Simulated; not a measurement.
## Run report: Al$_{2}$O$_{3}$, geometry relaxation (part 3 of 3)

Al$_{2}$O$_{3}$ (10 atoms in the cell); DFT r2SCAN, scalar-relativistic, plane waves, PAW; cutoff 500 eV, 8×8×4 k-mesh, Gaussian smearing of 0.05 eV. The structure derives from a Materials Project entry. The run did not end well. It belongs to a series of runs on one base structure; here: all atoms moved at random, sigma 0.25 A a component; relaxed back.

Geometry of the input (Å; fractional positions):
```
1.3241  -4.4241  0.0000
1.3241  4.4241  0.0000
0.0000  0.0000  6.9770
Al 0.0901  0.1747  0.4737
Al 0.2970  0.7703  0.7697
Al 0.6803  0.0906  0.2496
Al -0.1863  -0.1083  0.0274
O  0.5514  0.3168  0.9208
O  0.9544  0.0417  0.7457
O  0.3095  0.5694  0.1100
O  0.5537  0.8186  0.3903
O  0.1274  0.9445  0.2439
O  0.6224  0.3817  0.5688
```

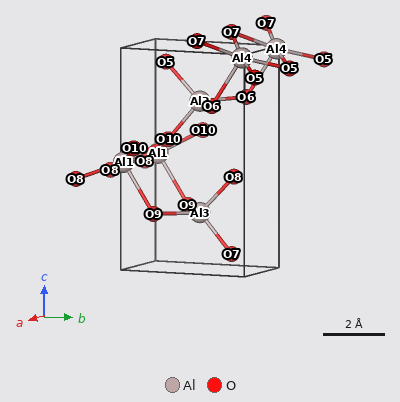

**Figure 1.** The geometry at step 18 of the log (ball-and-stick view of the reduced cell, seen slightly off an axis; bonded neighbours outside the cell are drawn too; atoms are numbered from 1 in the order of the input).

Trajectory as extended XYZ, continued
```
10
Lattice="2.0992 -4.8494 -0.0195 0.7053 4.4322 0.0231 0.0094 0.0336 7.2796" Properties=species:S:1:pos:R:3:forces:R:3 step=9 energy=-5589.51420 pressure_GPa=0.03
Al    0.0047    0.0165    3.6393   -0.0001  -0.0004   0.0004
Al    1.7507    1.9929    5.4940    0.0011  -0.0029  -0.0093
Al    1.0632   -2.3764    1.7894   -0.0008   0.0039   0.0084
Al    0.0000    0.0003   -0.0004    0.0003   0.0005  -0.0003
O     1.2506   -1.2341    6.7501    0.0020   0.0212  -0.0050
O     2.2866   -3.7088    5.4531   -0.0011  -0.0079  -0.0015
O     1.5633    0.8507    0.5331   -0.0020  -0.0210   0.0057
O     1.5696    0.8605    3.0990   -0.0012  -0.0202   0.0072
O     0.5273    3.3253    1.8307    0.0009   0.0079   0.0000
O     1.2444   -1.2442    4.1841    0.0008   0.0191  -0.0057
10
Lattice="2.0992 -4.8478 -0.0006 0.7043 4.4303 0.0009 0.0007 0.0011 7.2950" Properties=species:S:1:pos:R:3:forces:R:3 step=10 energy=-5589.51512 pressure_GPa=-0.04
Al    0.0003    0.0004    3.6473    0.0000   0.0001  -0.0002
Al    1.7439    1.9699    5.4729   -0.0003  -0.0004  -0.0025
Al    1.0603   -2.3862    1.8225    0.0004   0.0002   0.0024
Al    0.0000    0.0002   -0.0002   -0.0001   0.0000  -0.0001
O     1.2409   -1.2614    6.7559    0.0002   0.0016   0.0001
O     2.2801   -3.7303    5.4714    0.0004   0.0016  -0.0007
O     1.5634    0.8453    0.5393    0.0000  -0.0016   0.0002
O     1.5639    0.8453    3.1076   -0.0005  -0.0015   0.0016
O     0.5241    3.3139    1.8242   -0.0007  -0.0015   0.0005
O     1.2402   -1.2618    4.1876    0.0006   0.0015  -0.0013
10
Lattice="2.0992 -4.8478 -0.0006 0.7043 4.4303 0.0009 0.0007 0.0011 7.2950" Properties=species:S:1:pos:R:3:forces:R:3 step=11 energy=-5589.57456 pressure_GPa=0.93
Al    0.0003    0.0004    3.6473    0.0000   0.0001  -0.0002
Al    1.7439    1.9699    5.4729   -0.0110   0.0117  -0.0025
Al    1.0603   -2.3862    1.8225    0.0111  -0.0119   0.0024
Al    0.0000    0.0002   -0.0002   -0.0001   0.0000  -0.0001
O     1.2409   -1.2614    6.7559    0.0081  -0.0063  -0.0025
O     2.2801   -3.7303    5.4714    0.0106  -0.0113  -0.0007
O     1.5634    0.8453    0.5393   -0.0079   0.0063   0.0029
O     1.5639    0.8453    3.1076   -0.0084   0.0063  -0.0012
O     0.5241    3.3139    1.8242   -0.0109   0.0114   0.0005
O     1.2402   -1.2618    4.1876    0.0084  -0.0064   0.0015
10
Lattice="2.1276 -4.8749 -0.0003 0.6828 4.4425 0.0002 -0.0002 0.0004 7.2908" Properties=species:S:1:pos:R:3:forces:R:3 step=12 energy=-5589.57894 pressure_GPa=-0.19
Al    0.0000   -0.0001    3.6450   -0.0002  -0.0002   0.0000
Al    1.7408    1.9674    5.4684    0.0002  -0.0047   0.0009
Al    1.0694   -2.3993    1.8226    0.0006   0.0023  -0.0005
Al   -0.0001    0.0003   -0.0005    0.0023   0.0005   0.0008
O     1.2429   -1.2708    6.7526   -0.0028   0.0026  -0.0059
O     2.3001   -3.7516    5.4682    0.0009   0.0088   0.0006
O     1.5672    0.8390    0.5383    0.0007  -0.0018   0.0052
O     1.5673    0.8388    3.1071    0.0013   0.0001  -0.0065
O     0.5101    3.3196    1.8231   -0.0003  -0.0094   0.0001
O     1.2433   -1.2712    4.1837   -0.0027   0.0017   0.0052
10
Lattice="2.1268 -4.8725 -0.0000 0.6829 4.4404 0.0000 -0.0000 0.0000 7.2904" Properties=species:S:1:pos:R:3:forces:R:3 step=13 energy=-5589.57903 pressure_GPa=0.02
Al   -0.0001   -0.0003    3.6448    0.0000   0.0001  -0.0001
Al    1.7404    1.9661    5.4680   -0.0002  -0.0005  -0.0001
Al    1.0692   -2.3982    1.8227    0.0004   0.0003   0.0000
Al    0.0000    0.0003   -0.0004    0.0001   0.0001   0.0000
O     1.2426   -1.2703    6.7518    0.0004  -0.0008   0.0005
O     2.2994   -3.7500    5.4681   -0.0001  -0.0014   0.0001
O     1.5671    0.8385    0.5387   -0.0003   0.0006  -0.0008
O     1.5670    0.8382    3.1065   -0.0004   0.0001   0.0011
O     0.5103    3.3179    1.8229   -0.0004   0.0018   0.0002
O     1.2426   -1.2706    4.1839    0.0005  -0.0004  -0.0008
10
Lattice="2.1267 -4.8727 -0.0000 0.6828 4.4406 0.0001 0.0000 0.0001 7.2906" Properties=species:S:1:pos:R:3:forces:R:3 step=14 energy=-5589.57903 pressure_GPa=-0.00
Al    0.0000   -0.0003    3.6449    0.0000  -0.0005   0.0000
Al    1.7404    1.9661    5.4681    0.0007   0.0028  -0.0001
Al    1.0692   -2.3982    1.8227   -0.0011  -0.0018   0.0003
Al    0.0001    0.0004   -0.0004   -0.0002  -0.0005  -0.0004
O     1.2427   -1.2704    6.7520   -0.0001   0.0006   0.0000
O     2.2993   -3.7503    5.4682   -0.0004  -0.0002   0.0001
O     1.5670    0.8387    0.5386    0.0001  -0.0004   0.0005
O     1.5669    0.8384    3.1067    0.0001   0.0000  -0.0005
O     0.5102    3.3183    1.8230    0.0011  -0.0001  -0.0005
O     1.2426   -1.2707    4.1839   -0.0002   0.0000   0.0006
10
Lattice="2.1267 -4.8727 -0.0000 0.6828 4.4406 0.0001 0.0000 0.0001 7.2906" Properties=species:S:1:pos:R:3:forces:R:3 step=15 energy=-5589.57909 pressure_GPa=0.03
Al   -0.0026   -0.0151    3.6273    0.0030  -0.0006  -0.0079
Al    1.7404    1.9661    5.4731    0.0012   0.0061   0.0032
Al    1.0692   -2.3982    1.8277   -0.0016  -0.0050   0.0037
Al    0.0027    0.0152   -0.0180   -0.0031  -0.0004  -0.0083
O     1.2439   -1.2638    6.7517    0.0007   0.0016   0.0067
O     2.2993   -3.7503    5.4812    0.0009   0.0073  -0.0095
O     1.5682    0.8453    0.5383    0.0009   0.0006   0.0080
O     1.5657    0.8317    3.1064   -0.0007  -0.0010   0.0062
O     0.5102    3.3183    1.8360   -0.0002  -0.0076  -0.0102
O     1.2414   -1.2774    4.1837   -0.0010  -0.0010   0.0081
10
Lattice="2.1262 -4.8734 -0.0000 0.6828 4.4414 0.0000 0.0000 0.0001 7.3015" Properties=species:S:1:pos:R:3:forces:R:3 step=16 energy=-5589.57916 pressure_GPa=-0.02
Al   -0.0033   -0.0201    3.6276    0.0034   0.0044  -0.0187
Al    1.7405    1.9697    5.4828    0.0004  -0.0003   0.0079
Al    1.0685   -2.4017    1.8319   -0.0007   0.0014   0.0083
Al    0.0034    0.0202   -0.0232   -0.0035  -0.0053  -0.0191
O     1.2441   -1.2605    6.7609    0.0010   0.0030   0.0083
O     2.2994   -3.7469    5.4936    0.0000  -0.0009  -0.0088
O     1.5680    0.8466    0.5398    0.0011   0.0015   0.0118
O     1.5650    0.8286    3.1101   -0.0011  -0.0025   0.0078
O     0.5097    3.3149    1.8429    0.0007   0.0006  -0.0094
O     1.2410   -1.2785    4.1906   -0.0012  -0.0019   0.0119
10
Lattice="2.1250 -4.8740 -0.0015 0.6823 4.4422 0.0017 0.0005 0.0025 7.3344" Properties=species:S:1:pos:R:3:forces:R:3 step=17 energy=-5589.57977 pressure_GPa=-0.08
Al   -0.0052   -0.0351    3.6252   -0.0005  -0.0033  -0.0356
Al    1.7412    1.9804    5.5156    0.0003  -0.0035   0.0018
Al    1.0667   -2.4097    1.8435   -0.0001   0.0039   0.0073
Al    0.0054    0.0363   -0.0421    0.0001   0.0012  -0.0319
O     1.2452   -1.2482    6.7895    0.0001   0.0062   0.0053
O     2.2999   -3.7351    5.5305   -0.0015  -0.0101   0.0178
O     1.5673    0.8507    0.5448    0.0022   0.0034   0.0077
O     1.5632    0.8197    3.1214   -0.0015  -0.0065   0.0051
O     0.5080    3.3059    1.8645    0.0017   0.0110   0.0160
O     1.2401   -1.2807    4.2129   -0.0007  -0.0023   0.0064
10
Lattice="2.1209 -4.8776 -0.0066 0.6808 4.4466 0.0075 0.0023 0.0111 7.4428" Properties=species:S:1:pos:R:3:forces:R:3 step=18 energy=-5589.59672 pressure_GPa=0.21
Al   -0.0124   -0.0881    3.6137   -0.0118  -0.0638  -0.0791
Al    1.7433    2.0176    5.6248    0.0097   0.0485  -0.0257
Al    1.0607   -2.4372    1.8812   -0.0070  -0.0304   0.0131
Al    0.0135    0.0931   -0.1072    0.0071   0.0321  -0.0488
O     1.2497   -1.2048    6.8818   -0.0032   0.0215   0.0051
O     2.3018   -3.6962    5.6592    0.0073   0.0507   0.0542
O     1.5654    0.8674    0.5588    0.0069   0.0045   0.0179
O     1.5564    0.7881    3.1561   -0.0054  -0.0239   0.0042
O     0.5022    3.2767    1.9435   -0.0032  -0.0406   0.0482
O     1.2364   -1.2906    4.2841   -0.0005   0.0013   0.0108
10
Lattice="2.1072 -4.8987 -0.0028 0.6845 4.4729 0.0028 0.0001 0.0044 7.6785" Properties=species:S:1:pos:R:3:forces:R:3 step=19 energy=-5589.67943 pressure_GPa=0.87
Al   -0.0285   -0.1833    3.6422   -0.0140  -0.0955   0.0074
Al    1.7498    2.1043    5.8197    0.0124   0.0712   0.0390
Al    1.0421   -2.5251    1.9730   -0.0109  -0.0661   0.0377
Al    0.0284    0.1844   -0.1943    0.0131   0.0833   0.0119
O     1.2538   -1.1368    7.0698    0.0068   0.0131  -0.0542
O     2.3025   -3.6216    5.9172    0.0136   0.1033   0.0325
O     1.5652    0.8902    0.5907   -0.0053  -0.0049  -0.0359
O     1.5375    0.7170    3.2294   -0.0045  -0.0162  -0.0520
O     0.4895    3.2016    2.0768   -0.0138  -0.0967   0.0581
O     1.2269   -1.3141    4.4289    0.0025   0.0084  -0.0453
10
Lattice="2.0977 -4.9060 -0.0039 0.6776 4.4811 0.0043 0.0009 0.0065 7.9729" Properties=species:S:1:pos:R:3:forces:R:3 step=20 energy=-5589.27042 pressure_GPa=5.10 accepted=F
Al   -0.0438   -0.3150    3.6165    0.1852   1.2927   3.0877
Al    1.7478    2.1836    6.0922    0.1323   0.8180  -0.6273
Al    1.0286   -2.6010    2.0932   -0.1272  -0.7948  -0.5664
Al    0.0440    0.3164   -0.3676   -0.1896  -1.3298   3.1261
O     1.2560   -1.0528    7.3146    0.0255   0.2225  -0.4113
O     2.3011   -3.5356    6.2663    0.2020   1.3311  -1.7766
O     1.5572    0.9205    0.6352    0.0056   0.0733  -0.3350
O     1.5210    0.6363    3.3258   -0.0302  -0.2288  -0.4199
O     0.4754    3.1191    2.2815   -0.1994  -1.3137  -1.7448
O     1.2181   -1.3421    4.6218   -0.0043  -0.0702  -0.3313
10
Lattice="2.0973 -4.9237 -0.0011 0.6876 4.5018 0.0010 -0.0002 0.0017 7.8510" Properties=species:S:1:pos:R:3:forces:R:3 step=21 energy=-5589.74957 pressure_GPa=1.01
Al   -0.0380   -0.2492    3.6860   -0.0108  -0.0717   0.0645
Al    1.7562    2.1816    5.9678    0.0078   0.0282  -0.0017
Al    1.0284   -2.6017    2.0392   -0.0052  -0.0239   0.0050
Al    0.0378    0.2497   -0.2388    0.0102   0.0641   0.0708
O     1.2593   -1.0773    7.2010    0.0083   0.0122  -0.0872
O     2.3038   -3.5679    6.0942    0.0211   0.1352   0.0324
O     1.5643    0.9144    0.6055   -0.0004   0.0181  -0.0200
O     1.5247    0.6577    3.2748   -0.0057  -0.0156  -0.0849
O     0.4809    3.1481    2.1684   -0.0234  -0.1309   0.0437
O     1.2209   -1.3356    4.5310   -0.0019  -0.0158  -0.0227
10
Lattice="2.0936 -4.9451 -0.0004 0.6885 4.5245 0.0003 -0.0003 0.0006 8.0254" Properties=species:S:1:pos:R:3:forces:R:3 step=22 energy=-5589.81156 pressure_GPa=0.99
Al   -0.0459   -0.3087    3.7433   -0.0124  -0.0724   0.0636
Al    1.7631    2.2511    6.1134    0.0128   0.0510  -0.0064
Al    1.0187   -2.6710    2.0993   -0.0114  -0.0479  -0.0025
Al    0.0457    0.3089   -0.2693    0.0112   0.0667   0.0692
O     1.2669   -1.0126    7.3226    0.0093   0.0153  -0.0273
O     2.3103   -3.5107    6.2773    0.0198   0.1180  -0.0314
O     1.5652    0.9379    0.6202   -0.0030   0.0008  -0.0077
O     1.5143    0.5929    3.3094   -0.0065  -0.0183  -0.0248
O     0.4715    3.0907    2.2643   -0.0214  -0.1134  -0.0231
O     1.2171   -1.3581    4.6333    0.0016   0.0000  -0.0100
10
Lattice="2.0897 -5.0074 -0.0001 0.6904 4.5886 0.0000 -0.0002 0.0001 8.2844" Properties=species:S:1:pos:R:3:forces:R:3 step=23 energy=-5589.88671 pressure_GPa=0.34
Al   -0.0591   -0.4182    3.8296   -0.0095  -0.0427   0.0245
Al    1.7785    2.3962    6.3336    0.0094   0.0251   0.0030
Al    1.0014   -2.8151    2.1911   -0.0101  -0.0204   0.0043
Al    0.0591    0.4184   -0.3128    0.0085   0.0370   0.0248
O     1.2822   -0.8928    7.4978    0.0013  -0.0157  -0.0699
O     2.3254   -3.4157    6.5504    0.0161   0.0819   0.0074
O     1.5666    0.9813    0.6417    0.0032   0.0207   0.0348
O     1.4974    0.4740    3.3554    0.0003   0.0181  -0.0720
O     0.4544    2.9968    2.4083   -0.0146  -0.0811   0.0098
O     1.2137   -1.3997    4.7844   -0.0044  -0.0230   0.0333
10
Lattice="2.0861 -5.0698 -0.0001 0.6935 4.6530 0.0001 0.0000 0.0001 8.4831" Properties=species:S:1:pos:R:3:forces:R:3 step=24 energy=-5589.92051 pressure_GPa=0.33
Al   -0.0735   -0.5269    3.8934   -0.0024   0.0001   0.0120
Al    1.7962    2.5425    6.5073    0.0029  -0.0055  -0.0129
Al    0.9834   -2.9591    2.2656   -0.0026   0.0050  -0.0131
Al    0.0736    0.5269   -0.3481    0.0025   0.0010   0.0116
O     1.3005   -0.7640    7.6062    0.0066   0.0156   0.0031
O     2.3434   -3.3139    6.7792    0.0055   0.0177   0.0190
O     1.5693    1.0200    0.6633    0.0041   0.0221  -0.0209
O     1.4791    0.3474    3.3647   -0.0067  -0.0167   0.0034
O     0.4362    2.8973    2.5376   -0.0059  -0.0174   0.0189
O     1.2103   -1.4368    4.9048   -0.0041  -0.0219  -0.0210
10
Lattice="2.0844 -5.1051 -0.0001 0.6979 4.6901 0.0001 0.0000 0.0001 8.5681" Properties=species:S:1:pos:R:3:forces:R:3 step=25 energy=-5589.92500 pressure_GPa=-0.27
Al   -0.0838   -0.5804    3.9206   -0.0022  -0.0052   0.0013
Al    1.8095    2.6165    6.5827    0.0029   0.0093  -0.0080
Al    0.9729   -3.0313    2.2985   -0.0027  -0.0090  -0.0076
Al    0.0838    0.5804   -0.3634    0.0021   0.0045   0.0014
O     1.3146   -0.7001    7.6489    0.0050   0.0175   0.0023
O     2.3558   -3.2662    6.8828    0.0048   0.0183   0.0056
O     1.5760    1.0472    0.6694   -0.0028  -0.0238  -0.0014
O     1.4678    0.2853    3.3648   -0.0049  -0.0174   0.0023
O     0.4266    2.8514    2.5988   -0.0050  -0.0181   0.0061
O     1.2063   -1.4621    4.9534    0.0029   0.0239  -0.0019
10
Lattice="2.0801 -5.1275 -0.0005 0.6992 4.7142 0.0006 0.0001 0.0008 8.5983" Properties=species:S:1:pos:R:3:forces:R:3 step=26 energy=-5589.91345 pressure_GPa=1.62 accepted=F
Al   -0.0963   -0.6368    3.9281   -0.0051  -0.0643  -0.2040
Al    1.8223    2.6994    6.6142   -0.0043  -0.1166   0.1639
Al    0.9572   -3.1117    2.3140    0.0018   0.1204   0.1673
Al    0.0963    0.6369   -0.3702    0.0051   0.0626  -0.2109
O     1.3312   -0.6163    7.6357   -0.0171  -0.0934  -0.0242
O     2.3694   -3.1904    6.9437   -0.0367  -0.1278   0.0737
O     1.5781    1.0588    0.6737    0.0114   0.0495  -0.0078
O     1.4483    0.2039    3.3364    0.0172   0.0975  -0.0286
O     0.4099    2.7782    2.6446    0.0401   0.1263   0.0743
O     1.2012   -1.4715    4.9724   -0.0124  -0.0542  -0.0035
10
Lattice="2.0824 -5.1131 -0.0001 0.6993 4.6992 0.0001 0.0000 0.0001 8.5809" Properties=species:S:1:pos:R:3:forces:R:3 step=27 energy=-5589.92550 pressure_GPa=0.01
Al   -0.0878   -0.5949    3.9228   -0.0010  -0.0033   0.0004
Al    1.8136    2.6382    6.5952    0.0012   0.0025  -0.0002
Al    0.9681   -3.0520    2.3046   -0.0011  -0.0019   0.0009
Al    0.0878    0.5949   -0.3675    0.0010   0.0030  -0.0001
O     1.3195   -0.6803    7.6498    0.0006  -0.0016  -0.0009
O     2.3591   -3.2496    6.9036    0.0011   0.0043  -0.0012
O     1.5774    1.0502    0.6713    0.0001   0.0000   0.0011
O     1.4622    0.2665    3.3593   -0.0006   0.0014  -0.0009
O     0.4226    2.8358    2.6132   -0.0010  -0.0041  -0.0012
O     1.2043   -1.4641    4.9616   -0.0002  -0.0003   0.0021
```

Time and hardware: the r2SCAN cell relaxation behind this (10 atoms in its input) was stopped at its time limit after 13 min of wall time on 2 threads of Intel Xeon Platinum 8124M (Skylake/Cascade Lake), with a peak memory of 0.93 GiB. Launch command: `dft run input.yaml --threads 2 --pin off --max-ram 5120MiB --backend cpu --events-out ev --progress --plain --runs-dir out`. The host was shared with other jobs. The program was a development build.
